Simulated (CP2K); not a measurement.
**HfS: 6 runs along one coordinate**

System: HfS (P-6m2, 2 atoms in the cell).
Method: Kohn-Sham DFT of a periodic cell, PBE, GTH-PBE with UZH-TZVP basis, no spin polarisation (CP2K 2026.2).

The 6 runs differ only in the geometry, by an even scaling of the cell at fixed fractional positions. The structure derives from a Materials Project entry.

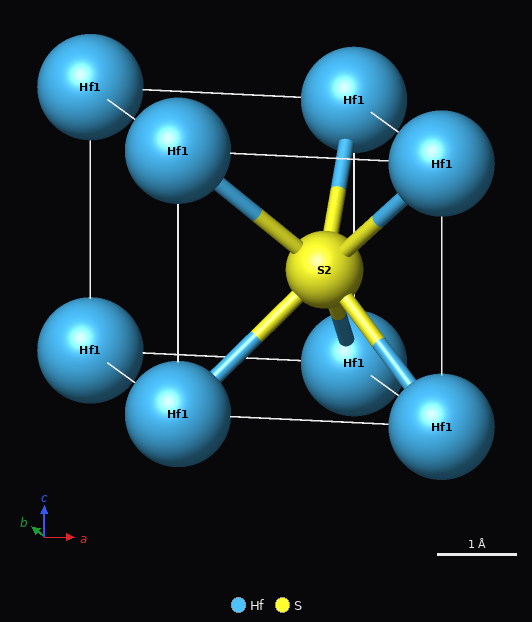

Figure 1. The structure of run 4 (ball-and-stick view of the cell of the calculation, seen slightly off an axis; atoms are numbered from 1 in the order of the input).

### Input of run 4
```
&GLOBAL
  PROJECT hfs_eos
  RUN_TYPE ENERGY_FORCE
  PRINT_LEVEL LOW
&END GLOBAL
&FORCE_EVAL
  METHOD QS
  STRESS_TENSOR ANALYTICAL
  &DFT
    BASIS_SET_FILE_NAME BASIS_MOLOPT_UZH
    POTENTIAL_FILE_NAME POTENTIAL_UZH
    WFN_RESTART_FILE_NAME previous-RESTART.kp
    &MGRID
      CUTOFF 450
      REL_CUTOFF 60
      NGRIDS 5
    &END MGRID
    &QS
      METHOD GPW
      EPS_DEFAULT 1.0E-10
    &END QS
    &KPOINTS
      SCHEME MONKHORST-PACK 9 9 8
      GAMMA_CENTERED T
      SYMMETRY T
      SYMMETRY_BACKEND SPGLIB
    &END KPOINTS
    &SCF
      SCF_GUESS RESTART
      EPS_SCF 1.0E-6
      MAX_SCF 100
      ADDED_MOS 13
      CHOLESKY OFF
      EPS_EIGVAL 1.0E-7
      &DIAGONALIZATION ON
        ALGORITHM STANDARD
      &END DIAGONALIZATION
      &MIXING ON
        METHOD BROYDEN_MIXING
        ALPHA 0.4
        BETA 1.5
        NBUFFER 8
      &END MIXING
      &SMEAR ON
        METHOD FERMI_DIRAC
        ELECTRONIC_TEMPERATURE [K] 580.226
      &END SMEAR
    &END SCF
    &XC
      &XC_FUNCTIONAL PBE
      &END XC_FUNCTIONAL
    &END XC
    &PRINT
      &KPOINTS ON
      &END KPOINTS
      &MULLIKEN ON
      &END MULLIKEN
      &MO ON
        ENERGIES T
        OCCUPATION_NUMBERS T
        &EACH
          QS_SCF 0
        &END EACH
        ADD_LAST NUMERIC
      &END MO
    &END PRINT
  &END DFT
  &SUBSYS
    &CELL
      ABC 3.4076151665 3.4076151665 3.4519467938
      ALPHA_BETA_GAMMA 90.0000000000 90.0000000000 119.9999999994
      PERIODIC XYZ
    &END CELL
    &COORD
      Hf  0.0000000000 0.0000000000 0.0000000000
      S   1.7038075834 0.9836937667 1.7259733969
    &END COORD
    &KIND Hf
      BASIS_SET TZVP-MOLOPT-PBE-GTH-q12
      POTENTIAL GTH-PBE-q12
    &END KIND
    &KIND S
      BASIS_SET TZVP-MOLOPT-PBE-GTH-q6
      POTENTIAL GTH-PBE-q6
    &END KIND
    &PRINT
      &ATOMIC_COORDINATES ON
      &END ATOMIC_COORDINATES
      &CELL ON
      &END CELL
      &SYMMETRY ON
      &END SYMMETRY
    &END PRINT
  &END SUBSYS
  &PRINT
    &FORCES ON
    &END FORCES
    &STRESS_TENSOR ON
    &END STRESS_TENSOR
  &END PRINT
&END FORCE_EVAL
```

Command:
```bash
OMP_NUM_THREADS=1 cp2k.psmp -i hfs_eos.inp -o hfs_eos.out
```

Lattice vectors (Å) and fractional positions of run 4:
```
   3.407615    0.000000    0.000000
  -1.703808    2.951081    0.000000
   0.000000    0.000000    3.451947
Hf  0.000000  0.000000  0.000000
S   0.666667  0.333333  0.500000
```

Run 5 has the same physical settings and fractional positions; its lattice vectors (Å) are:
```
   3.429743    0.000000    0.000000
  -1.714872    2.970245    0.000000
   0.000000    0.000000    3.474363
```

### Results, with one run withheld

| run | volume per atom (Å³) | free energy per atom, from the lowest run given (meV) | pressure (GPa) |
| --- | --- | --- | --- |
| 1 | 15.995 | 42.28 | 12.60 |
| 2 | 16.336 | 19.99 | 8.45 |
| 3 | 16.676 | 6.07 | 4.72 |
| 4 | 17.357 | 0.00 | −1.64 |
| 5 | 17.697 | ? | ? |
| 6 | 18.037 | 18.24 | −6.78 |

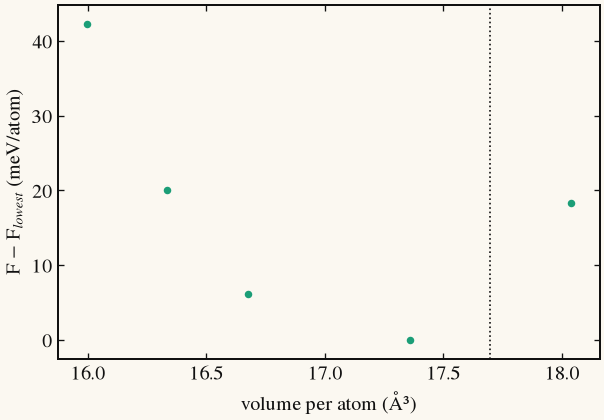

Figure 2. Free energy per atom of the runs given; the dotted line marks run 5.

What should run 5 give?

A cubic polynomial in V^(−2/3) (the Birch–Murnaghan form), fitted to the 5 runs given, misses them by at most 0.01 meV per atom. With x = V^(−2/3) − 0.15212 Å⁻², it reads F = 1.8262 + 3031.5 x + 8.2008e+05 x² + 8.77e+05 x³ (meV per atom). At run 5 it gives 6.39 meV per atom, and the run itself gives 6.40. The slope of the fit gives a pressure −dF/dV of −4.34 GPa there, and the run prints −4.34 GPa. The fit has its minimum at 17.168 Å³ per atom, where V d²F/dV² gives 153 GPa. Cell shape and fractional positions are held, so this is the stiffness under even scaling; the relaxed bulk modulus wasn't computed.

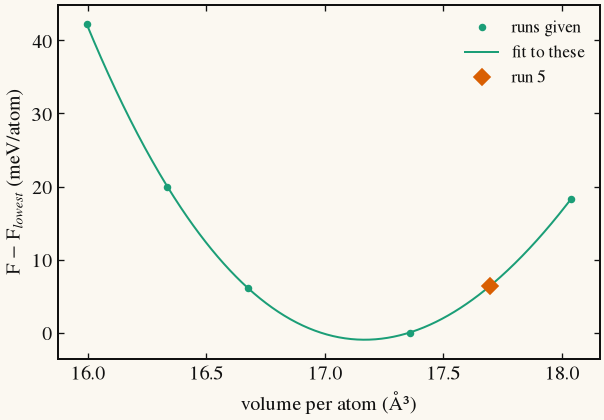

Figure 3. The fit and the withheld run.

### Some lines of the output (run 5)
```
[...]
 CELL| Volume [angstrom^3]:                                            35.393945
 CELL_REF| Volume [angstrom^3]:                                        35.393945
                        Smear method:                                FERMI_DIRAC
  Step     Update method      Time    Convergence         Total energy    Change
  Fermi energy:                                                 0.41217037076107
  Total energy:                                               -59.61596803241088
  Total energy (extrapolated to T->0):                        -59.61594834557619
 MO| E(Fermi):            0.412170 a.u.         11.215726 eV
 MO| Band gap:            0.142704 a.u.          3.883169 eV
 MO| Band gap:            0.143212 a.u.          3.896990 eV
```

Notes: Spin–orbit coupling is left out, which matters for Hf.

Timing: 6 timed runs behind this (PBE single point; inputs of 2 atoms) took 40 to 54 s of wall time each (median 46 s), on one thread of Arm Neoverse V1. The hosts were shared with other jobs.
